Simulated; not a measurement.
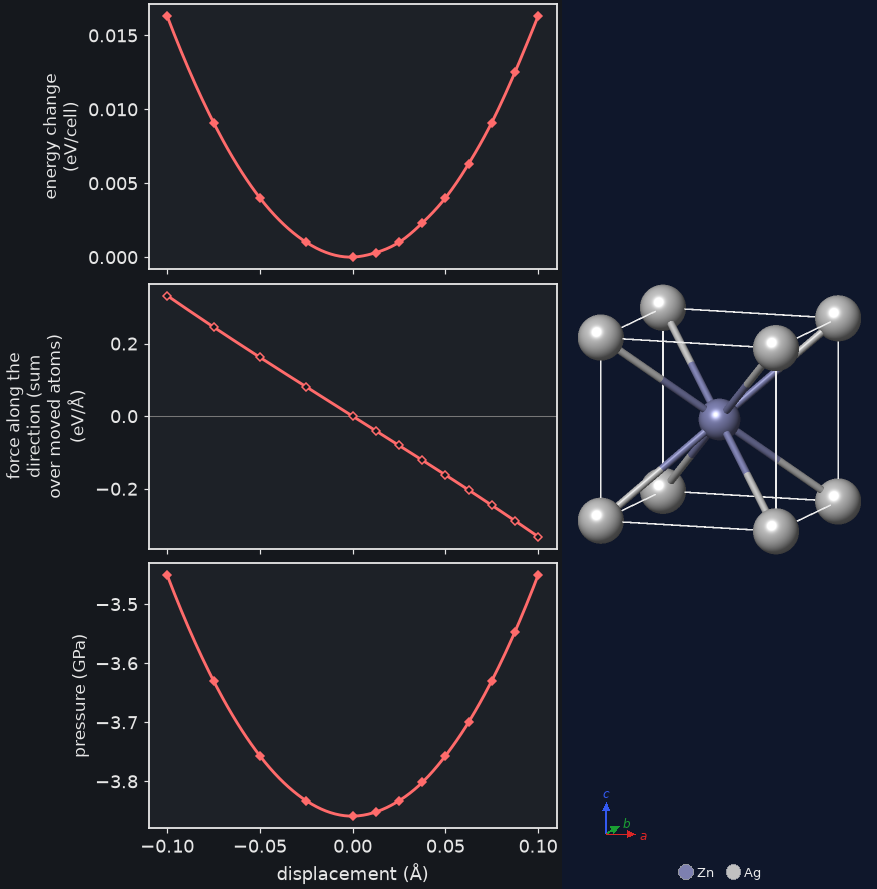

Method: all atoms of one element of a crystal moved along a line, all else fixed, by plane-wave density functional theory with PAW datasets, free energies less that of the undisturbed cell, pressure positive in compression; scalar-relativistic. Level: PBEsol, no spin polarisation.

wave cutoff 420 eV; k mesh 16×16×16; occupations Gaussian; smearing width 0.15 eV; k shift (0, 0, 0) (mesh steps); start as given; moved element Ag; direction (−0.5774, −0.5774, −0.5774) (Cartesian unit vector).

Starting cell:
```xyz
2
Lattice="3.1560 0.0000 0.0000 0.0000 3.1560 0.0000 0.0000 0.0000 3.1560" Properties=species:S:1:pos:R:3 pbc="T T T"
Zn    1.5780    1.5780    1.5780
Ag    0.0000    0.0000    0.0000
```

Caption: Energy change, force along the direction (sum over moved atoms) and pressure against displacement for ZnAg, space group Pm-3m (No. 221). The cell is drawn beside the plot.

The points at displacement −0.075, −0.025, 0.05 and 0.1 follow from computed ones by symmetry.

The energy change is 0.0163 eV/cell at displacement −0.1000 Å and 0.0163 eV/cell at 0.1000 Å; the lowest computed point is at displacement 0.0000 Å (0.0000 eV/cell). The force along the direction (sum over moved atoms) falls from 0.3319 eV/Å at displacement −0.1000 Å to −0.3319 eV/Å at 0.1000 Å, and changes sign near 0.000 Å. The pressure goes from −3.451 GPa at displacement −0.1000 Å to −3.451 GPa at 0.1000 Å, not monotonically, with a low of −3.859 GPa at 0.0000 Å. The harmonic force constant k (E = k x²/2 near the start) is 3.21 eV/Å².

Note: reference crystal is not relaxed.

Time and hardware: 9 of the runs behind this (PBEsol single point; inputs of 2 atoms) took 7.4 to 60 s of wall time each (median 43 s), on one thread of Arm Neoverse N1 or Arm Neoverse V2. Launch command: `dft run input.yaml --threads 1 --pin off --max-ram 2560MiB --backend cpu --events-out ev --progress --plain --runs-dir out`. The hosts were shared with other jobs. The program was a development build.
